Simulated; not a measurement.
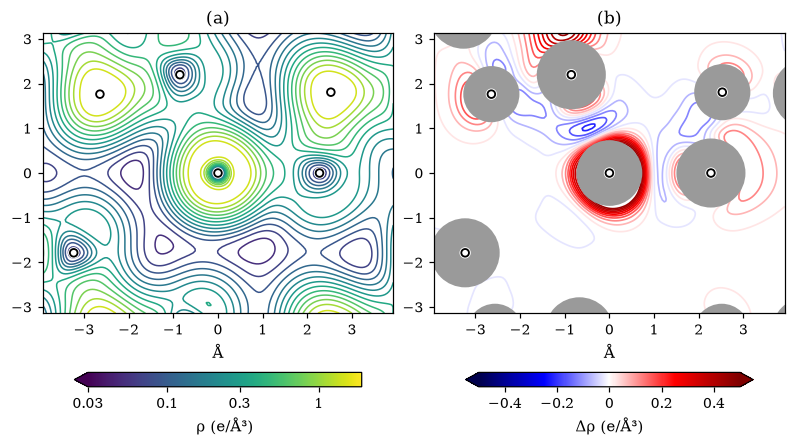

A point defect in SiC, in a 48-site supercell (relaxed): (a) valence pseudo-density and (b) its difference from the perfect crystal, on a plane through the defect site (centre) and two of its neighbours; periodic copies of the defect may show near the edges. Circles mark nuclei; grey discs cover the cores in (b).

Host space group Cmc2_1; k mesh 2×2×2, Gaussian smearing of 0.05 eV; spin-polarised. Periodic copies of the defect are only 6.2 Å apart, so its states may overlap. The defect started at one place with small seeded moments; other sites and spin states weren't tried.

Method: DFT PBE, scalar-relativistic, plane waves, PAW.

### Which defect is it: a silicon vacancy, a carbon vacancy or Cl on a carbon site?

Cl on a carbon site: the site holds an atom whose density differs from that of its host twins. Counted by group (filled d shells left out), the cell holds 3 valence electrons more than the perfect one, and a moment of 0.4 μB.

Time and hardware: 3 timed runs behind this (inputs of 48 atoms) took 3.1 s to 3.2 min of wall time each, on 4 threads of Intel Xeon Platinum 8488C (Sapphire Rapids). The machines were shared with other jobs. The program was a development build.
